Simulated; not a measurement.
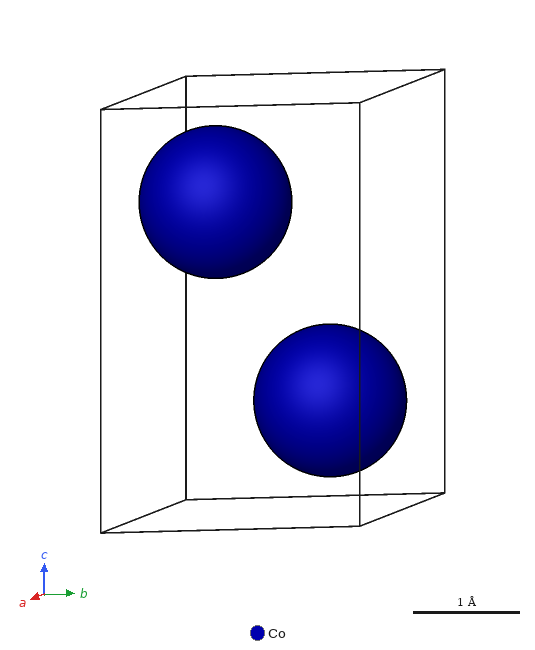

Spheres-only drawing of the structure, looking slightly off an axis. The conventional unit cell is outlined; an atom on or near a face, edge or corner is repeated at each equivalent position.

Lattice: a = 2.492 Å, b = 2.492 Å, c = 4.036 Å, α = 90.00°, β = 90.00°, γ = 120.00°.

How many atoms belong to the cell?

Answer. 2 (cobalt), counting shared atoms by their share.

What space-group symmetry does the structure have?

Answer. P6_3/mmc (No. 194), with Co on 2c.

Identify the structure type.

Answer. Hexagonal close-packed (Mg type).

It goes back to a structure as deposited in the Crystallography Open Database. The picture shows the end point of a geometry optimisation with the program, DFT PBE, scalar-relativistic, plane waves, PAW.

The PBE cell relaxation behind this (2 atoms in its input) needed 3.1 min on 2 threads of Intel Xeon 6975P-C (Granite Rapids), with a peak memory of 1.3 GiB. The host was shared, and the program was a development build.
